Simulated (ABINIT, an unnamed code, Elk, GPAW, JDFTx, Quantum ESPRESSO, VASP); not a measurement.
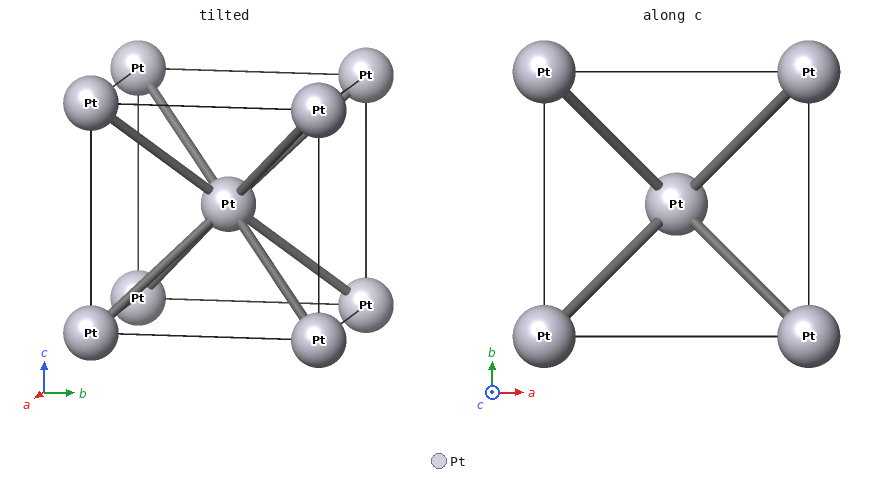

Pt, body-centred cubic (W type), space group Im-3m (No. 229), a = 3.168 Å, b = 3.168 Å, c = 3.168 Å, α = 90.00°, β = 90.00°, γ = 90.00° (15.90 Å³/atom). Ball-and-stick model, viewed slightly off an axis and along the c axis. The frame is the conventional unit cell; atoms at its boundary are shown with their periodic copies. The cell is a structure listed in the Materials Project. This isn't the form of Pt at room conditions, which is fcc.

The cell was scaled uniformly, at fixed shape and fractional positions, in eight programs or potential sets. Alike in all runs: functional PBE; k mesh 12 × 12 × 12 on the run's cell of 1 atom; occupations fermi-dirac, width 0.05 eV; no spin polarisation; no spin-orbit coupling.

Energies from ABINIT (JTH PAW PBE v2.0):

| volume (Å³/atom) | E − E(lowest point) (meV/atom) |
| --- | --- |
| 14.950 | 44.25 |
| 15.268 | 17.82 |
| 15.586 | 3.56 |
| 15.904 | 0.00 |
| 16.222 | 5.83 |
| 16.540 | 19.95 |
| 16.858 | 41.30 |

### What equilibrium volume and bulk modulus do these points give?

V0 = 15.86 Å³/atom (a0 = 3.165 Å), B0 = 240 GPa and B0′ = 5.4. V0 lies 0.3 % below the volume of the cell as given.

The same fit in all programs:

| program | V0 (Å³/atom) | a0 (Å) | B0 (GPa) | B0′ |
| --- | --- | --- | --- | --- |
| ABINIT (JTH PAW PBE v2.0) | 15.86 | 3.165 | 240 | 5.4 |
| Quantum ESPRESSO (SSSP 1.3 efficiency) | ? | ? | ? | ? |
| VASP (PBE potentials, release 64 Pt) | 15.79 | 3.161 | 240 | 5.5 |
| JDFTx (PseudoDojo 0.5 standard) | 15.78 | 3.160 | 241 | 5.5 |
| GPAW (PAW data 1.2.1) | 15.79 | 3.161 | 237 | 5.5 |
| unnamed-code LAPW (all-electron) | 15.81 | 3.162 | 240 | 5.4 |
| unnamed code (unnamed-code PAW soft_1) | 15.81 | 3.162 | 240 | 5.4 |
| Elk (all-electron) | 15.81 | 3.162 | 240 | 5.6 |

### Estimate the row of Quantum ESPRESSO (SSSP 1.3 efficiency).

V0 = 15.78 Å³/atom, a0 = 3.160 Å, B0 = 241 GPa and B0′ = 5.4. The other rows span 15.78 to 15.86 Å³/atom and 237 to 241 GPa.

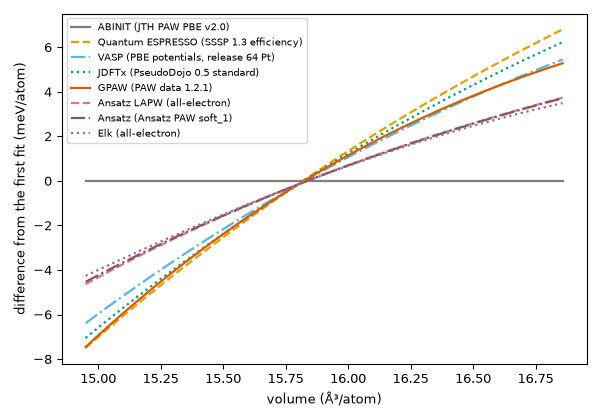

Each fitted curve, counted from its own minimum, less that of ABINIT (JTH PAW PBE v2.0). With one functional throughout, the spread comes from potentials, basis sets and numerical settings; B0′ is uncertain by a few tenths over so narrow a range.

Wall times, where recorded: PBE equation of state in the unnamed code (2 runs), 6.1 s to 2 min each on one thread. Each time covers all that its run computed. The hosts were shared, and the unnamed code was a development build. Quantum ESPRESSO was version 7.5.
